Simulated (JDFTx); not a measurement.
**ZrB2: 7 runs along one coordinate**

System: ZrB2 (P6/mmm, 3 atoms in the cell).
Method: Kohn-Sham DFT of a periodic cell, PBE, PseudoDojo-SR-PBE-0.5-standard, no spin polarisation (JDFTx 1.7.0 (patched build)).

The 7 runs differ only in the geometry, by an even scaling of the cell at fixed fractional positions. The structure derives from an entry of the Crystallography Open Database.

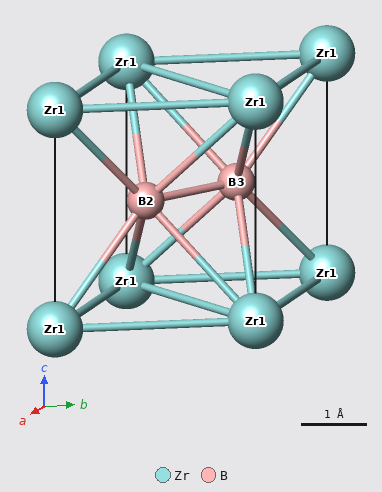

Figure 1. The structure of run 4 (ball-and-stick view of the cell of the calculation, seen slightly off an axis; atoms are numbered from 1 in the order of the input).

### Input of run 4
```
lattice \
    5.9904318151    -2.9952159075     0.0000000000 \
    0.0000000000     5.1878661315     0.0000000000 \
    0.0000000000     0.0000000000     6.6764023983
coords-type Lattice
ion Zr     0.0000000000     0.0000000000     0.0000000000 1
ion B      0.6666666667     0.3333333333     0.5000000000 1
ion B      0.3333333333     0.6666666667     0.5000000000 1

ion-species pseudo/Zr.upf
ion-species pseudo/B.upf
elec-cutoff 38
elec-ex-corr gga-PBE
kpoint-folding 10 10 8
elec-smearing Fermi 0.0018374661
elec-n-bands 15
electronic-SCF nIterations 100 energyDiffThreshold 1e-09
electronic-minimize nIterations 30 energyDiffThreshold 1e-7
forces-output-coords Cartesian

dump-name run.$VAR
dump End Ecomponents EigStats BandEigs Kpoints Forces Stress ElecDensity Dtot KEdensity
```

Command:
```bash
jdftx -c 1 -i ZrB2.in -o ZrB2.out
```

Run 2 differs from it as follows:
```diff
-    5.9904318151    -2.9952159075     0.0000000000 \
-    0.0000000000     5.1878661315     0.0000000000 \
-    0.0000000000     0.0000000000     6.6764023983
+    5.9094701092    -2.9547350545     0.0000000000 \
+    0.0000000000     5.1177512374     0.0000000000 \
+    0.0000000000     0.0000000000     6.5861696830
```

### Results, with one run withheld

| run | volume per atom (Å³) | free energy per atom, from the lowest run given (meV) | pressure (GPa) |
| --- | --- | --- | --- |
| 1 | 9.634 | 33.99 | 17.65 |
| 2 | 9.839 | ? | ? |
| 3 | 10.044 | 4.26 | 5.86 |
| 4 | 10.249 | 0.00 | 0.78 |
| 5 | 10.454 | 1.93 | −3.83 |
| 6 | 10.659 | 9.49 | −8.00 |
| 7 | 10.864 | 22.13 | −11.79 |

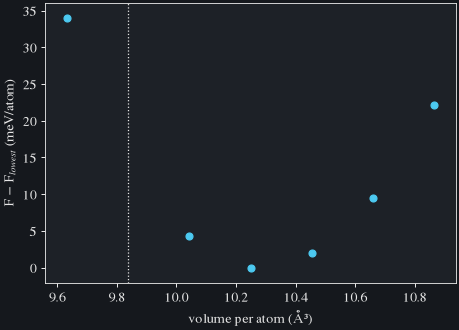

Figure 2. Free energy per atom of the runs given; the dotted line marks run 2.

Estimate the energy of run 2 from the others.

A cubic polynomial in V^(−2/3) (the Birch–Murnaghan form), fitted to the 6 runs given, misses them by under 0.01 meV per atom. With x = V^(−2/3) − 0.21119 Å⁻², it reads F = −0.065347 − 202.25 x + 3.8539e+05 x² − 76789 x³ (meV per atom). At run 2 it gives 15.35 meV per atom, and the run itself gives 15.36. The slope of the fit gives a pressure −dF/dV of 11.52 GPa there, and the run prints 11.47 GPa. The two needn't agree exactly: the fit is approximate, and the printed stress carries an error of its own. The fit has its minimum at 10.284 Å³ per atom, where V d²F/dV² gives 239 GPa. Cell shape and fractional positions are held, so this is the stiffness under even scaling; the relaxed bulk modulus wasn't computed.

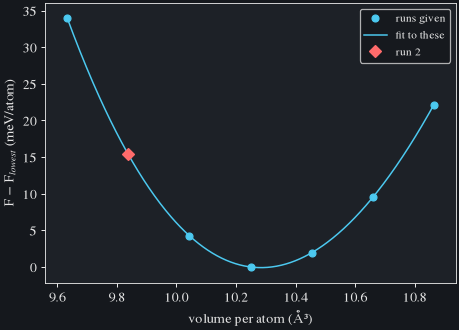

Figure 3. The fit and the withheld run.

### Some lines of the output (run 2)
```
[...]
unit cell volume = 199.187
     Etot =      -53.1724036150462638
        F =      -53.1725037967129097
	HOMO-LUMO gap: +0.007242
	Optical gap  : +0.012045 at state 32 ( [ +0.100000 +0.100000 +0.250000 ] spin 0 )
```

Run times: 7 timed runs behind this (PBE equation of state; inputs of 3 atoms) took 1.8 min of wall time each, on one thread of Arm Neoverse V1. The hosts were shared with other jobs, which can slow a run.
